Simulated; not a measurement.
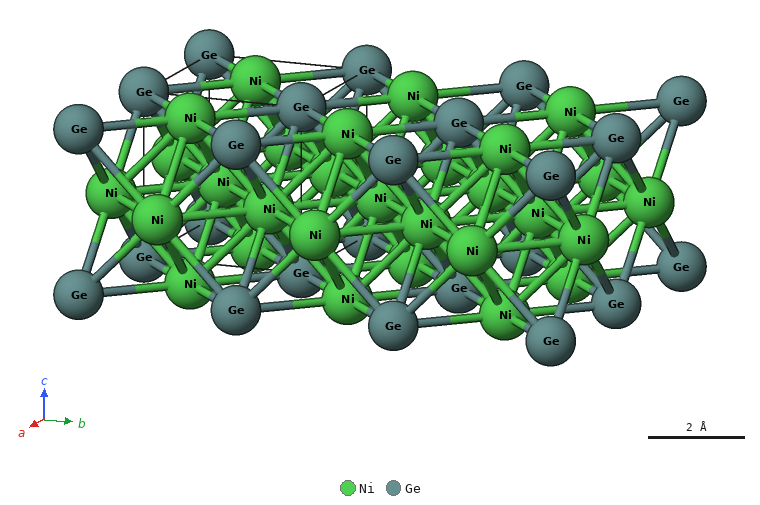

Fig. 1: The structure as given in the input (ball-and-stick view of the cell of the calculation, repeated 2 × 3 × 1, seen slightly off an axis).

# Run report: Ni3Ge, band-structure calculation

The run: band-structure calculation of Ni3Ge (Pm-3m, 4 atoms in the cell). Method and program: DFT LDA, scalar-relativistic, plane waves, PAW, no spin polarisation.

The structure derives from a Materials Project entry. Figures and captions count atoms from 1; the log counts them from 0 in places.

### Input file
```yaml
crystal:
  lattice:
    - [3.5779172273, 0.0, 0.0]
    - [0.0, 3.5779172273, 0.0]
    - [0.0, 0.0, 3.5779172273]
  atoms:
    - { symbol: Ni, position: [0.5, 0.0, 0.5] }
    - { symbol: Ni, position: [0.0, 0.5, 0.5] }
    - { symbol: Ni, position: [0.5, 0.5, 0.0] }
    - { symbol: Ge, position: [0.0, 0.0, 0.0] }
basis:
  ecutwfc: 420
kpoints:
  mp_grid: { grid: [12, 12, 12] }
  band_path:
    path:
      - [[0.0, 0.0, 0.0], [0.0, 0.5, 0.0], [0.5, 0.5, 0.0], [0.0, 0.0, 0.0], [0.5, 0.5, 0.5], [0.0, 0.5, 0.0]]
      - [[0.5, 0.5, 0.5], [0.5, 0.5, 0.0]]
    npoints: 14
hamiltonian:
  xc: lda
scf:
  occupations: { method: gaussian, width: 0.1 }
  n_extra_bands: 10
output:
  forces: true
  stress: true
  eigenvalues: true
  populations: true
  dos: { projected: true, de: 0.02, nscf_kmesh: { grid: [18, 18, 18] } }
  bader: true
  write_density: true
  write_potential: true
  elf: true
  volumetric_format: npy
```

Machine: 1 thread of Intel Xeon @ 2.50GHz (Skylake/Cascade Lake), 64 GiB of memory available, shared host.

Command:
```bash
dft run input.yaml --threads 1 --pin off --max-ram 2560MiB --backend cpu --events-out ev --progress --plain --runs-dir out
```

### Output
```
scf.n_extra_bands = 10 over 34 filled bands (N_el = 68.0): the run solves 44 bands
Engine: dft, x86_64-unknown-linux-gnu
Pseudopotentials: kind: paw
Pseudopotential: Ni, paw, valence charge 18, recommended cutoff 420 eV (normal), Ni.paw
Pseudopotential: Ge, paw, valence charge 14, recommended cutoff 420 eV (normal), Ge.paw
Functional definition: SPW92
  exchange = slater_x
  correlation = pw_c
Crystal: 4 atoms, lattice volume = 45.803 Å³
Basis set: ecut = 420 eV, 895 PW (Γ)
Bands: 44, of which v1, the nominal top of the filled ones, is band 34 counted from 1 (33 counted from 0)
Symmetry: 48 space group operations
Space group: Pm-3m (ITA 221), of the structure as read, at distance tolerance 3.6e-5 Å
k-points: 84 of 1728
Non-local potential: Ni, projectors of the file, l = 0: 3, l = 1: 2, l = 2: 3, l = 3: 1
Non-local potential: Ge, projectors of the file, l = 0: 2, l = 1: 2, l = 2: 3, l = 3: 1
PAW form: soft (Blöchl's): semilocal exchange-correlation on the pseudo side does not see the compensation charge
PAW frozen core: Ni, regenerated for the run's functional, and the local potential with it (the file was generated under x = pbe(κ = 0.804, μ = 0.2195149727645171), c = pbe(β = 0.06672455060314922))
PAW frozen core: Ge, regenerated for the run's functional, and the local potential with it (the file was generated under x = pbe(κ = 0.804, μ = 0.2195149727645171), c = pbe(β = 0.06672455060314922))
PAW one-centre angular grid: Ni, 590 points (default); XC on 64 Gauss nodes
PAW one-centre angular grid: Ge, 590 points (default); XC on 64 Gauss nodes
Initial density: superposition of atomic densities (neutral atoms: chi_scale 0, normalization atom), corrected by the library's trained network
Initial wavefunctions: pseudopotential atomic-orbital guess
Functional: x = slater, c = lda
SCF iter   1: F=—  HF=-21537.128201 eV  |F-HF|=—  |Δ(HF+E_count)|=         —  Δρ=1.86e-2  dr2=6.58e-2  ethr=1.77e-3  ⟨swp⟩=5.3  Hψ=12495  notcnv=0  defer=91
preconditioner: auto → Kerker (q_TF=auto, 2.914 Å⁻¹)  [metal: Δε(μ)=0.031 eV  Ē_g=15.136 eV  σ=0.100 eV  W_gap=0.17  n_scr=18 (ndim 8)  ℏωp=36.4 eV  f_vac=0.000  D(μ)=2.08/eV (n_scr^D=18)]
SCF iter   2: F=—  HF=-21537.113882 eV  |F-HF|=—  |Δ(HF+E_count)|=   1.43e-2  Δρ=4.91e-3  dr2=4.12e-3  ethr=9.68e-5  ⟨swp⟩=2.4  Hψ=6843  notcnv=0  defer=252
SCF iter   3: F=—  HF=-21537.113133 eV  |F-HF|=—  |Δ(HF+E_count)|=   7.50e-4  Δρ=1.69e-3  dr2=7.38e-4  ethr=6.06e-6  ⟨swp⟩=1.8  Hψ=4134  notcnv=0  defer=252
SCF iter   4: F=—  HF=-21537.112917 eV  |F-HF|=—  |Δ(HF+E_count)|=   2.16e-4  Δρ=4.04e-4  dr2=1.03e-4  ethr=1.09e-6  ⟨swp⟩=2.0  Hψ=3891  notcnv=0  defer=252
SCF iter   5: F=—  HF=-21537.112882 eV  |F-HF|=—  |Δ(HF+E_count)|=   3.50e-5  Δρ=2.96e-4  dr2=5.34e-5  ethr=1.52e-7  ⟨swp⟩=2.0  Hψ=3925  notcnv=0  defer=252
SCF iter   6: F=—  HF=-21537.112880 eV  |F-HF|=—  |Δ(HF+E_count)|=   2.07e-6  Δρ=3.75e-5  dr2=5.88e-7  ethr=7.85e-8  ⟨swp⟩=2.0  Hψ=4420  notcnv=0  defer=252
SCF iter   7: F=—  HF=-21537.112881 eV  |F-HF|=—  |Δ(HF+E_count)|=   5.49e-7  Δρ=2.30e-5  dr2=2.45e-7  ethr=1.47e-10  ⟨swp⟩=12.7  Hψ=28971  notcnv=0
SCF iter   8: F=-21537.112880 eV  HF=-21537.112880 eV  |F-HF|=1.15e-8  |Δ(HF+E_count)|=   7.44e-8  Δρ=6.28e-6  dr2=2.00e-8  ethr=1.47e-10  ⟨swp⟩=6.3  Hψ=21843  notcnv=0
SCF 1 converged in 8 iterations: F = -21537.112880 eV  dr2 = 2.00e-8
  greatest PAW one-centre occupation: 1.002 electrons in one spin orbital (limit 2), on the Ni atom at site 2 (counted from 0), in its partial waves of l = 1
NSCF: frozen V_eff on 86 k-points
NSCF: frozen V_eff on 220 k-points
SCF converged after 8 iterations
Free energy (F): -21537.112880 eV
Harris-Foulkes:  -21537.112880 eV  (|F-HF|=1.15e-8)
Internal energy: -21537.102647 eV  (E = F + TS)
E sigma→0 (E₀):  -21537.107764 eV
Entropy (-TS):   -0.010233 eV (-2.558 meV/atom)
Fermi energy:    17.392094 eV
--- Per-component energies (eV) ---
  E_band       = -904.430831
  E_kinetic    = 967.585502
  E_local      = -12415.423594  (includes V_loc(G=0)·N_el)
  E_nonlocal   = 2345.524049
  E_hartree    = 5251.294949
  E_xc         = -330.470078
  E_vxc        = -395.708458  (∫ρ·V_xc dr)
  E_paw        = -6639.015753  (= ΣΔE_a)
  E_vpaw       = -1908.999107  (= ΣTr[D̂ρ^β])
  E_aug_tail   = 0.001446  (compensation charges beyond the density's cutoff)
  E_ewald      = -10719.809857
  E_core_change = 3.210688  (= ΣΔE_core)
  E_smearing   = -0.010233  (= −TS)
  E_closure    = 0.000000  (closes the sum)
  Σ components = -21537.112880   (vs F -21537.112880, Δ=0.00e0)
--- Forces (eV/Å), atoms counted from 1 ---
  atom   1  Ni    -0.00000000    -0.00000000    -0.00000000
  atom   2  Ni     0.00000000     0.00000000    -0.00000000
  atom   3  Ni     0.00000000     0.00000000    -0.00000000
  atom   4  Ge    -0.00000000    -0.00000000     0.00000000
  max |Σ_I F_I| component: 5.68e-29 eV/Å
--- Stress (GPa, compression-positive) ---
      -15.002223      -0.000000       0.000000
       -0.000000     -15.002223       0.000000
        0.000000       0.000000     -15.002223
  P = ⅓ Tr σ = -15.0022 GPa (-150.022 kbar)
--- Band table (eV; the first three rows and the last of 84) ---
  k-point 0: bands = ["-84.8097", "-84.7812", "-84.7812", "-45.7069", "-45.7069", "-45.7069", "-45.6629", "-45.6629", "-45.6629", "-45.5141", "-45.5141", "-45.5141", "-7.3103", "-7.3103", "-7.2982", "-7.2982", "-7.2982", "5.1481", "12.7350", "13.7904", "13.7904", "14.1658", "14.1658", "14.1658", "16.0089", "16.0089", "16.0089", "16.4884", "16.4884", "16.4884", "16.8478", "16.8478", "17.1273", "17.4134", "17.4134", "17.4134", "20.9019", "24.0637", "24.0637", "27.5617", "27.5617", "27.5617", "30.5538", "30.5538"]
  k-point 1: bands = ["-84.8093", "-84.7816", "-84.7812", "-45.7059", "-45.7059", "-45.7056", "-45.6632", "-45.6632", "-45.6630", "-45.5156", "-45.5148", "-45.5148", "-7.3100", "-7.3088", "-7.2982", "-7.2982", "-7.2981", "5.2239", "12.7410", "13.6496", "13.8426", "14.1532", "14.1532", "14.1841", "15.7892", "15.7892", "15.9876", "16.2074", "16.6392", "16.6392", "16.8478", "16.8559", "17.0956", "17.4135", "17.5623", "17.5623", "21.1596", "24.0660", "24.3380", "27.3307", "27.3975", "27.3975", "30.1895", "30.1895"]
  k-point 2: bands = ["-84.8080", "-84.7829", "-84.7812", "-45.7030", "-45.7030", "-45.7018", "-45.6642", "-45.6642", "-45.6632", "-45.5200", "-45.5166", "-45.5166", "-7.3093", "-7.3046", "-7.2983", "-7.2983", "-7.2979", "5.4473", "12.5946", "13.3516", "13.9937", "14.1097", "14.1097", "14.2368", "15.5159", "15.5159", "15.8057", "15.9273", "16.6713", "16.6713", "16.7823", "16.8432", "17.0057", "17.4137", "18.0555", "18.0555", "21.5439", "24.0735", "25.1298", "26.7627", "26.7627", "26.9283", "29.3934", "29.9643"]
  k-point 83: bands = ["-84.7906", "-84.7906", "-84.7906", "-45.7292", "-45.7292", "-45.7292", "-45.6491", "-45.6182", "-45.6182", "-45.6182", "-45.4853", "-45.4853", "-7.3093", "-7.3093", "-7.3093", "-7.2770", "-7.2770", "8.5411", "13.4589", "13.4589", "13.4589", "13.7591", "13.7591", "13.7591", "15.3254", "15.3254", "15.3254", "16.1370", "16.1370", "16.1370", "16.2871", "16.2871", "16.9599", "17.1987", "17.1987", "17.1987", "17.9189", "21.3915", "21.3915", "21.3915", "34.0492", "34.0492", "34.0492", "37.6965"]
--- Löwdin populations: 4 sites ---
  site symbol       q [e]
     0     Ni     17.6297
     1     Ni     17.6297
     2     Ni     17.6297
     3     Ge     14.5124
  spilling = 0.008799 (of n_electrons = 68.000000)
--- Bader charges: 4 sites ---
  site symbol  charge [e]  shift [e]
     0     Ni     -0.0956     0.0009
     1     Ni     -0.0956     0.0009
     2     Ni     -0.0956     0.0009
     3     Ge      0.2869     0.0028
  estimated error of the sums over rays = 5.2e-4 e
```

### File bader_charges.tsv
```
# site	symbol	x_ang	y_ang	z_ang	partial_charge_e	electrons	volume_ang3	relative_density_drop	shared_charge_e	partial_wave_shift_e
# quadrature_error_electrons = 5.2e-4
0	Ni	1.7890	0.0000	1.7890	-0.09563	28.09563	11.10	-	-0.09563	0.00092
1	Ni	0.0000	1.7890	1.7890	-0.09562	28.09562	11.10	-	-0.09562	0.00092
2	Ni	1.7890	1.7890	0.0000	-0.09562	28.09562	11.10	-	-0.09562	0.00092
3	Ge	0.0000	0.0000	0.0000	0.28686	31.71314	12.51	-	0.28686	0.00277
```

### File populations.tsv
```
# site	symbol	l	j	q
# orbitals = lowdin
# n_electrons = 68.000000
# spilling = 0.008799
0	Ni	0_3S	-	1.993411
0	Ni	0_4S	-	0.718108
0	Ni	1_3P	-	5.996218
0	Ni	2_3D	-	8.922007
1	Ni	0_3S	-	1.993411
1	Ni	0_4S	-	0.718108
1	Ni	1_3P	-	5.996218
1	Ni	2_3D	-	8.922007
2	Ni	0_3S	-	1.993411
2	Ni	0_4S	-	0.718108
2	Ni	1_3P	-	5.996218
2	Ni	2_3D	-	8.922007
3	Ge	0_4S	-	1.557337
3	Ge	1_4P	-	2.957310
3	Ge	2_3D	-	9.997799
```

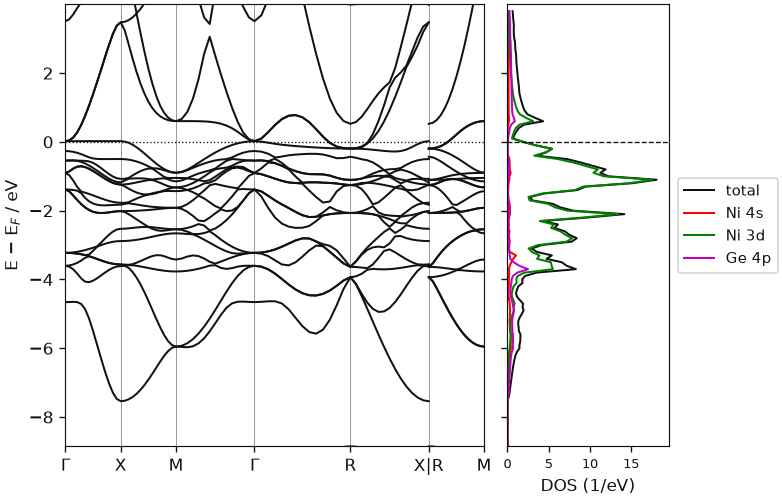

Fig. 2: Band structure along Γ–X–M–Γ–R–X|R–M and density of states (projected on Löwdin-orthogonalised atomic shells), with energies from the Fermi level. Bands cross the Fermi level: a metal at this level of theory.

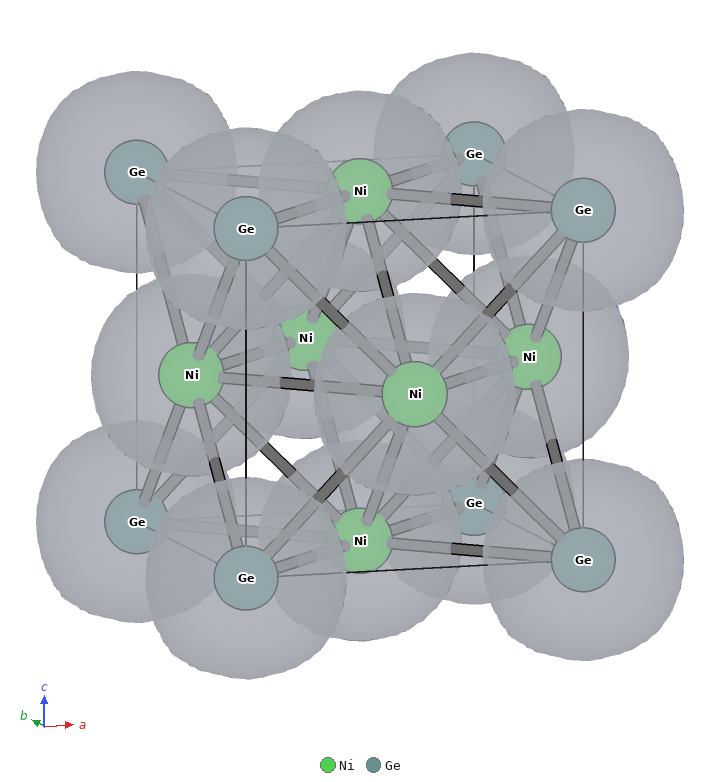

Fig. 3: Isosurface of the valence pseudo-density at 0.4 e/Å³ (grey), seen slightly off an axis. Sticks mark near contacts. The outline is the cell set on symmetry axes. At this value the density breaks into separate islands; it holds about 90 % of the electrons treated as valence (semicore included). It is pinched off along the Ni–Ni (2.53 Å) and Ni–Ge (2.53 Å) contacts. On the grid the lowest density along these lines, outside the cores, is 0.31 e/Å³ (Ni–Ni, 2.53 Å) and 0.34 e/Å³ (Ni–Ge, 2.53 Å). In a PAW calculation such maps are meaningful between the atoms, not at the nuclei.

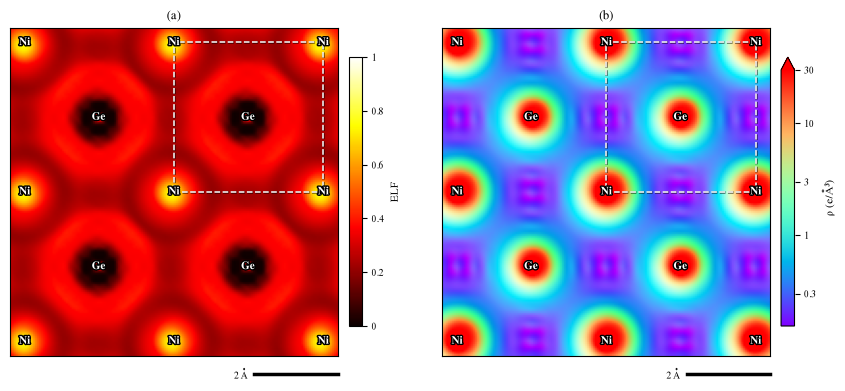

Fig. 4: (a) ELF; (b) valence charge density (pseudo) on the (100) plane of the conventional cell. Atoms in the plane: Ni and Ge. Away from the nuclei the density in this plane falls to 0.15 e/Å³ at its lowest. The strong features right at Ni lie inside the PAW spheres (semicore, d or f shells) and say nothing about bonding.

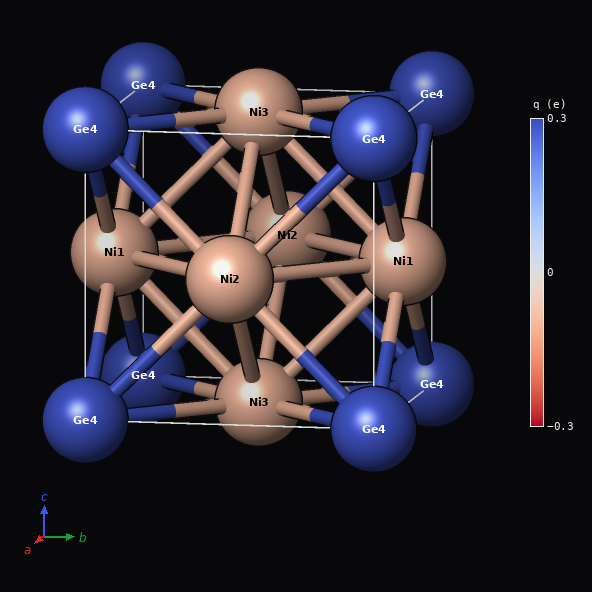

Fig. 5: Bader charges, as the colour of each atom (ball-and-stick view of the cell of the calculation, seen slightly off an axis; atoms are numbered from 1 in the order of the input). By element: Ni −0.10 and Ge +0.29 e.

### Summary

| quantity | value |
| --- | --- |
| outcome | converged |
| space group (tolerance 0.01 Å) | Pm-3m (221) |
| electrons treated | 68 |
| free energy | −21537.1129 eV |
| Fermi energy | 17.392 eV |
| gap on the k-point mesh | none (metallic) |
| pressure | −15.00 GPa |
| largest force (length of the vector) | under 0.001 eV/Å |
| wall time | 1.8 min |
| peak memory | 0.53 GiB |

The run has no spin polarisation, so a magnetic state may lie lower. The cell is under a tension of 15.0 GPa at this level, so it is not at its volume of zero pressure.
